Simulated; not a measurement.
**Two runs on SiO2**

System: SiO2 (P6₂22, 9 atoms in the cell).
Method of the first run: DFT with PBE, PAW plane waves, no spin polarisation.

The structure derives from an entry of the Crystallography Open Database. Text and figures count atoms from 1; the logs count them from 0 in places.

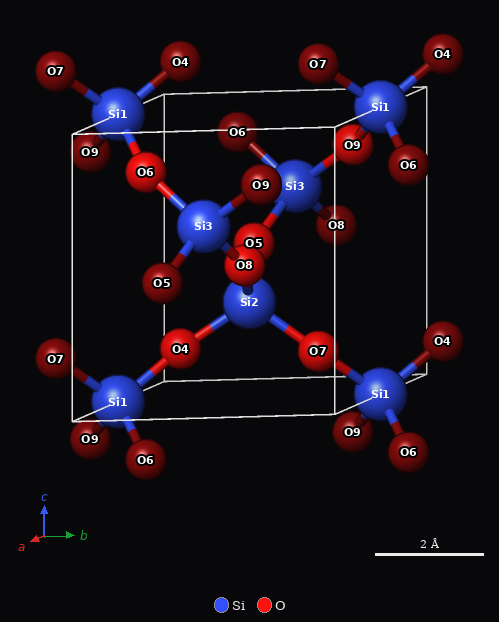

**Figure 1.** The input geometry (ball-and-stick view of the cell of the calculation, seen slightly off an axis; neighbours outside the cell are drawn fainter; atoms are numbered from 1 in the order of the input).

Input file, the first run:
```yaml
crystal:
  lattice:
    - [4.97333706, 0.0, 0.0]
    - [-2.48666853, 4.30704048, 0.0]
    - [0.0, 0.0, 5.43197333]
  atoms:
    - { symbol: Si, position: [0.5, 0.0, 0.0] }
    - { symbol: Si, position: [0.5, 0.5, 0.33333] }
    - { symbol: Si, position: [0.0, 0.5, 0.66667] }
    - { symbol: O, position: [0.4157, 0.20785, 0.16667] }
    - { symbol: O, position: [0.20785, 0.4157, 0.5] }
    - { symbol: O, position: [0.79215, 0.20785, 0.83334] }
    - { symbol: O, position: [0.5843, 0.79215, 0.16667] }
    - { symbol: O, position: [0.79215, 0.5843, 0.5] }
    - { symbol: O, position: [0.20785, 0.79215, 0.83334] }
  symmetry: { tolerance: 0.0003 }
kpoints:
  mp_grid: { grid: [4, 4, 4], shift: [0, 0, 0] }
magnetization:
  spin_polarized: false
scf:
  occupations: { method: methfessel_paxton, width: 0.0156 }
hamiltonian:
  pseudopotentials: { kind: paw }
  xc: pbe
basis:
  ecutwfc: 420
output:
  forces: true
  stress: true
  eigenvalues: true
```

Launched with:
```bash
dft run input.yaml --threads 1 --pin off --max-ram 2560MiB --backend cpu --events-out ev --progress --plain --runs-dir out
```

Hardware: 1 thread of Arm Neoverse V2, 24 GiB of memory available, shared host.

Output, shortened to warnings, some set-up lines, iterations and results (the first run):
```
Warning: the atoms were moved onto the symmetric positions of the space group found under crystal.symmetry.tolerance 3.0e-4 (fractional; no operation is sought that the atoms, as they stand in a round, miss by more than twice it, and no atom is moved by as much as it), and the run uses the moved positions. Before a round's move an operation carried an atom to 6.04e-5 Å from where it should land, …
Basis set: ecut = 420 eV, 2257 PW (Γ), exchange–correlation on 72×72×80 points (8 copies of the dense FFT grid, shifted against one another)
Symmetry: 12 space group operations
k-points: 12 of 64
Initial density: superposition of atomic densities (neutral atoms: chi_scale 0, normalization atom), corrected by the library's trained network
[...]
SCF iter   1: F=—  HF=-5321.730100 eV  |F-HF|=—  |Δ(HF+E_count)|=         —  Δρ=1.39e-3  dr2=1.16e-3  ethr=1.77e-3  ⟨swp⟩=7.2  Hψ=2109  notcnv=0
SCF iter   2: F=—  HF=-5321.733154 eV  |F-HF|=—  |Δ(HF+E_count)|=   3.05e-3  S|Δr|=    0.00e0  Δρ=6.43e-4  dr2=1.79e-4  ethr=2.41e-6  ⟨swp⟩=3.5  Hψ=1057  notcnv=0  defer=29
SCF iter   3: F=—  HF=-5321.733584 eV  |F-HF|=—  |Δ(HF+E_count)|=   4.30e-4  S|Δr|=    0.00e0  Δρ=1.85e-4  dr2=1.89e-5  ethr=3.72e-7  ⟨swp⟩=3.0  Hψ=717  notcnv=0  defer=17
SCF iter   4: F=—  HF=-5321.733597 eV  |F-HF|=—  |Δ(HF+E_count)|=   1.27e-5  S|Δr|=    0.00e0  Δρ=3.31e-5  dr2=9.27e-7  ethr=3.94e-8  ⟨swp⟩=2.0  Hψ=642  notcnv=0  defer=17
SCF iter   5: F=-5321.733598 eV  HF=-5321.733598 eV  |F-HF|=2.68e-8  |Δ(HF+E_count)|=   1.49e-6  S|Δr|=    0.00e0  Δρ=4.50e-6  dr2=3.28e-8  ethr=2.08e-10  ⟨swp⟩=10.1  Hψ=1857 …
SCF 1 converged in 5 iterations: F = -5321.733598 eV  dr2 = 3.28e-8
SCF converged after 5 iterations
Stability not checked: this state was not tested for a lower state beside it, because cold or Methfessel-Paxton smearing, or corrected tetrahedra, fill the levels in a way that the test cannot read (fill_not_monotonic; see scf.lower_state_search)
Free energy (F): -5321.733598 eV
Harris-Foulkes:  -5321.733598 eV  (|F-HF|=2.68e-8)
Internal energy: -5321.733598 eV  (E = F + TS)
E sigma→0 (E₀):  -5321.733598 eV
Fermi energy:    5.328497 eV
Step filling:    the computed levels leave a gap of 5.9977 eV = 384.5 smearing widths at the electron count; against every level under it full and every level over it empty, smearing changes F+E_penalty+E_count by +0.00e0 meV and its σ→0 estimate by +0.00e0 meV
--- Per-component energies (eV) ---
  E_band       = -226.095469
  E_kinetic    = 1220.794793
  E_local      = -3137.256011  (includes V_loc(G=0)·N_el)
  E_nonlocal   = 364.652632
  E_hartree    = 1136.813616
  E_xc         = -615.874113
  E_vxc        = -715.204900  (∫ρ·V_xc dr)
  E_paw        = -2496.450122  (= ΣΔE_a)
  E_vpaw       = -232.724151  (= ΣTr[D̂ρ^β])
  E_aug_tail   = 0.015843  (compensation charges beyond the density's cutoff)
  E_ewald      = -1794.430236
  E_smearing   = -0.000000  (= −TS)
  E_closure    = 0.000000  (closes the sum)
  Σ components = -5321.733598   (vs F -5321.733598, Δ=0.00e0)
--- Forces (eV/Å), atoms counted from 1 ---
  atom   1  Si     0.00000000     0.00000000     0.00000000
  atom   2  Si     0.00000000     0.00000000    -0.00000000
  atom   3  Si    -0.00000000     0.00000000     0.00000000
  atom   4  O     -0.56046786    -0.32358627     0.00000000
  atom   5  O      0.00000000    -0.64717254    -0.00000000
  atom   6  O      0.56046786    -0.32358627    -0.00000000
  atom   7  O      0.56046786     0.32358627     0.00000000
  atom   8  O     -0.00000000     0.64717254    -0.00000000
  atom   9  O     -0.56046786     0.32358627    -0.00000000
  max |Σ_I F_I| component: 1.11e-16 eV/Å
--- Stress (GPa, compression-positive) ---
       16.183450       0.000000      -0.000000
        0.000000      16.183450       0.000000
        0.000000       0.000000      16.359492
  P = ⅓ Tr σ = 16.2421 GPa (162.421 kbar)
```

The input of the second run differs as follows (lines with − go, lines with + come):
```diff
-  spin_polarized: false
+  spin_polarized: true
+  initial_magnetization: 7
+  max_iter: 50
```

What does this change do to the results?

The energy is the same within 0.01 meV per atom. With spin allowed, the absolute moment of the cell comes to 0.00 μB. The SCF takes 14 iterations against 5. On the same kind of shared host the second run took about 4.4 times as long. The two runs start from different initial densities, which also moves the count.

Output, shortened to warnings, some set-up lines, iterations and results (the second run):
```
Warning: the atoms were moved onto the symmetric positions of the space group found under crystal.symmetry.tolerance 3.0e-4 (fractional; no operation is sought that the atoms, as they stand in a round, miss by more than twice it, and no atom is moved by as much as it), and the run uses the moved positions. Before a round's move an operation carried an atom to 6.04e-5 Å from where it should land, …
WARN: the starting moments were not kept: the SCF closed with an absolute magnetisation of 4.7e-6 μB, where they sum to 7 μB in size (9 sites). That is at most 0.1 of that sum. Measured as dr2_m measures the in/out step, that magnetisation stands 1.4e-12 eV from none, at or under the dr2_threshold of 1.0e-7 eV: it is no larger than a step whose dr2_m would equal this threshold. The system may …
Basis set: ecut = 420 eV, 2257 PW (Γ), exchange–correlation on 72×72×80 points (8 copies of the dense FFT grid, shifted against one another)
Symmetry: 12 space group operations
k-points: 12 of 64
Initial density: superposition of atomic densities (chi_scale 0.1, normalization cell, long waves kept (reshape's long-wave potential 0.02 eV rms))
[...]
SCF iter   1: F=—  HF=-5290.588459 eV  |F-HF|=—  |Δ(HF+E_count)|=         —  Δρ=5.48e-2 (↑4.20e-2 ↓5.48e-2)  dr2=5.83e0  dr2_m=5.49e-1  M=7.000 μB ∫|m|=7.000 μB  β_m=1.00  …
SCF iter   2: F=—  HF=-5322.733425 eV  |F-HF|=—  |Δ(HF+E_count)|=         —  Δρ=9.84e-2 (↑4.32e-2 ↓9.84e-2)  dr2=1.08e1  dr2_m=3.63e0  M=0.000 μB ∫|m|=0.508 μB  β_m=0.30  …
SCF iter   3: F=—  HF=-5321.234871 eV  |F-HF|=—  |Δ(HF+E_count)|=    1.50e0  S|Δr|=    0.00e0  Δρ=5.77e-2 (↑3.80e-2 ↓5.77e-2)  dr2=2.87e0  dr2_m=1.88e0  M=0.000 μB ∫|m|=0.373 …
SCF iter   4: F=—  HF=-5321.144279 eV  |F-HF|=—  |Δ(HF+E_count)|=   9.06e-2  S|Δr|=    0.00e0  Δρ=3.75e-2 (↑3.75e-2 ↓2.85e-2)  dr2=4.25e-1  dr2_m=9.76e-1  M=0.000 μB …
SCF iter   5: F=—  HF=-5321.446906 eV  |F-HF|=—  |Δ(HF+E_count)|=   3.03e-1  S|Δr|=    0.00e0  Δρ=2.23e-2 (↑2.06e-2 ↓2.23e-2)  dr2=1.70e-2  dr2_m=4.89e-1  M=0.000 μB …
[... 5 lines ...]
SCF iter  11: F=—  HF=-5321.733592 eV  |F-HF|=—  |Δ(HF+E_count)|=   4.32e-5  S|Δr|=    0.00e0  Δρ=7.92e-5 (↑5.86e-5 ↓7.92e-5)  dr2=7.52e-7  dr2_m=4.98e-6  M=0.000 μB …
SCF iter  12: F=—  HF=-5321.733599 eV  |F-HF|=—  |Δ(HF+E_count)|=   6.99e-6  S|Δr|=    0.00e0  Δρ=2.48e-5 (↑2.48e-5 ↓1.36e-5)  dr2=1.02e-6  dr2_m=5.18e-8  M=0.000 μB …
SCF iter  13: F=—  HF=-5321.733598 eV  |F-HF|=—  |Δ(HF+E_count)|=   2.53e-7  S|Δr|=    0.00e0  Δρ=5.00e-6 (↑4.20e-6 ↓5.00e-6)  dr2=1.94e-8  dr2_m=1.93e-8  M=0.000 μB …
SCF iter  14: F=-5321.733598 eV  HF=-5321.733598 eV  |F-HF|=1.32e-9  |Δ(HF+E_count)|=   5.58e-8  S|Δr|=    0.00e0  Δρ=3.47e-7 (↑3.47e-7 ↓3.25e-7)  dr2=7.76e-10  …
SCF 1 converged in 14 iterations: F = -5321.733598 eV  dr2 = 7.76e-10
WARN: the starting moments were not kept: the SCF closed with an absolute magnetisation of 4.7e-6 μB, where they sum to 7 μB in size (9 sites). That is at most 0.1 of that sum. Measured as dr2_m measures the in/out step, that magnetisation stands 1.4e-12 eV from none, at or under the dr2_threshold …
this state was not tested for a lower state beside it, because cold or Methfessel-Paxton smearing, or corrected tetrahedra, fill the levels in a way that the test cannot read (fill_not_monotonic; see scf.lower_state_search)
SCF converged after 14 iterations
Magnetization: 0.0000 μB (24.0000 up, 24.0000 down)
Absolute magnetization: 0.0000 μB (∫|ρ↑−ρ↓|, with the PAW one-centre terms)
Spin contamination: 0.0000 ħ² per cell (⟨S²⟩ above its minimum at these occupations)
Per-site moments (μB) at R_I (Å): [(-1.1678164658134495e-7, 0.6518715875367739), (-1.1678164661474006e-7, 0.6518715875367741), (-1.1678164658222899e-7, 0.651871587536774), (1.4425736978389832e-7, 0.651871587536774), (1.4425736972068004e-7, 0.651871587536774), (1.4425736979442218e-7, …
Free energy (F): -5321.733598 eV
[...]
```

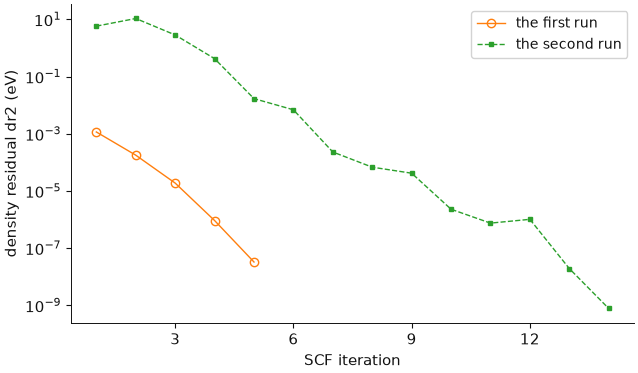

**Figure 2.** Convergence of the two runs: density residual dr2 against the SCF iteration. The first run takes 5 iterations in all, and the second run takes 14.

The two runs side by side:

| quantity | the first run | the second run |
| --- | --- | --- |
| outcome | converged | converged |
| free energy per atom (eV) | −591.3037 | −591.3037 |
| gap on the mesh (eV) | 6.00 | 6.00 |
| pressure (GPa) | 16.24 | 16.24 |
| largest force (eV/Å) | 0.647 | 0.647 |
| SCF iterations | 5 | 14 |
| irreducible k-points | 12 | 12 |
| plane waves at Γ | 2257 | 2257 |
| net moment of the cell (μB) | – | 0.00 |
| absolute moment of the cell (μB) | – | 0.00 |
| wall time (shared host) | 3.3 s | 14 s |

For the first run: Warnings: the structure was made exactly symmetric. The cell is under a pressure of 16.2 GPa at this level, so it is not at its equilibrium volume. For the second run: The input was spoiled on purpose: an impossible spin (`magnetization`). It hardly changed the energy here: the run converged to that of the sound run within 1 meV per atom. Warnings: some starting moments were not kept; the state was not tested for a lower one; the structure was made exactly symmetric.
